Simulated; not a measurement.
LuZr$_{5}$Si$_{6}$O$_{24}$ (cell charge −1, with a compensating background) (cell with a defect)

```
CELL_PARAMETERS angstrom
-6.61617 0.00000 0.00000
0.00000 6.61617 0.00000
3.30809 -3.30809 -8.96541
ATOMIC_POSITIONS crystal
Lu 0.00000 0.00000 0.00000
Zr 0.33311 0.33311 0.66621
Zr 0.66689 0.66689 0.33379
Zr 0.25000 0.75000 0.50000
Zr 0.58247 0.08247 0.16493
Zr 0.91753 0.41753 0.83507
Si 0.83289 0.83289 0.66577
Si 0.16711 0.16711 0.33423
Si 0.50000 0.50000 0.00000
Si 0.75000 0.25000 0.50000
Si 0.08304 0.58304 0.16608
Si 0.41696 0.91696 0.83392
O 0.88915 0.69832 0.77831
O 0.22768 0.04289 0.45537
O 0.56062 0.37752 0.12125
O 0.62320 0.30940 0.61880
O 0.96007 0.64398 0.28796
O 0.29682 0.97719 0.95438
O 0.99560 0.30940 0.61880
O 0.32789 0.64398 0.28796
O 0.65756 0.97719 0.95438
O 0.22768 0.41248 0.45537
O 0.56062 0.74373 0.12125
O 0.88915 0.07998 0.77831
O 0.95711 0.77232 0.54463
O 0.30168 0.11085 0.22169
O 0.62248 0.43938 0.87875
O 0.69060 0.37680 0.38120
O 0.02281 0.70318 0.04562
O 0.35602 0.03993 0.71204
O 0.69060 0.00440 0.38120
O 0.02281 0.34244 0.04562
O 0.35602 0.67211 0.71204
O 0.92002 0.11085 0.22169
O 0.25627 0.43938 0.87875
O 0.58752 0.77232 0.54463
```

Method: DFT PBEsol, scalar-relativistic, plane waves, PAW.

In a PAW calculation such maps are meaningful between the atoms, not at the nuclei.

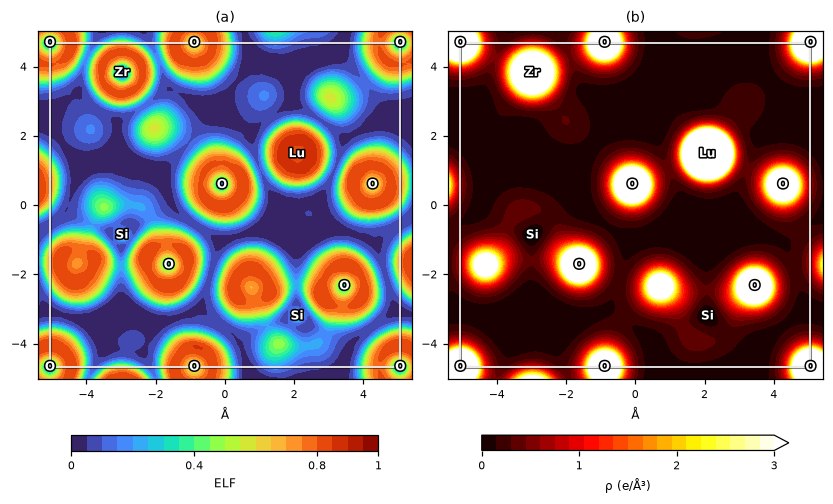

Figure 1. (a) ELF; (b) valence electron density on the (110) plane of the calculation cell.

Question: Read the bonding off the picture.

Answer: The section cuts through Lu, Zr, Si and O sites. Atoms just off the plane (O, 0.4 Å away) can leave unmarked features too. Si–O (1.63 Å): ρ at the midpoint is about 1.2 e/Å³; the ELF peaks at about 0.85 between the atoms; a short, strongly polar bond. Zr–O (2.26 Å): the density is about 0.47 e/Å³ at the midpoint; the ELF peaks at about 0.85 in the valence shell of O, 0.6 Å from its nucleus, and drops to about 0.15 between the two atoms (no localised pair shows between them). Lu–O (2.35 Å): ρ is about 0.36 e/Å³ halfway; the ELF peaks at about 0.85 in the valence shell of O, 0.7 Å from its nucleus, and drops to about 0.10 between the two atoms; no shared electron pair shows on this line. Between the atoms the lowest density in this plane is 0.03 e/Å³. The features right at Lu and Zr lie inside the PAW spheres, where the map follows smoothed inner orbitals and isn't to be read closely.

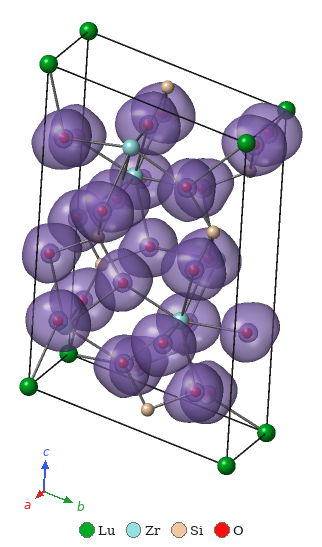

Figure 2. Isosurface of the ELF at 0.6 (purple), seen slightly off an axis. Core shells and regions of very low density are left out. Sticks mark near contacts.

Question: Describe the localisation domains.

Answer: At this value the surface marks out 24 regions on O in which the atom's valence shell and bonds are merged, counted in one cell of 36 atoms. Any copies at cell faces, edges or corners count once.


Si–O (1.61 Å): the ELF peaks at about 0.85 between the atoms, as expected for a polar covalent bond. Zr–O (2.11 Å): the ELF peaks at about 0.85 in the valence shell of O, 0.6 Å from its nucleus, and drops to about 0.20 between the two atoms; no localised pair shows between them.

Question: Does the calculation make it a metal, or give it a gap?

Answer: It is gapped, with a Kohn–Sham gap of 4.6 eV on the k-point mesh, an upper bound to the gap of this method.

The PBEsol relaxation behind this (36 atoms in its input) took 18 s of wall time on 8 threads of Arm Neoverse V1, with a peak memory of 1.5 GiB. Command: `dft run input.yaml --threads 8 --pin off --max-ram 16384MiB --backend cpu --events-out ev --progress --plain --runs-dir out`. The host was shared, and the program was a development build.
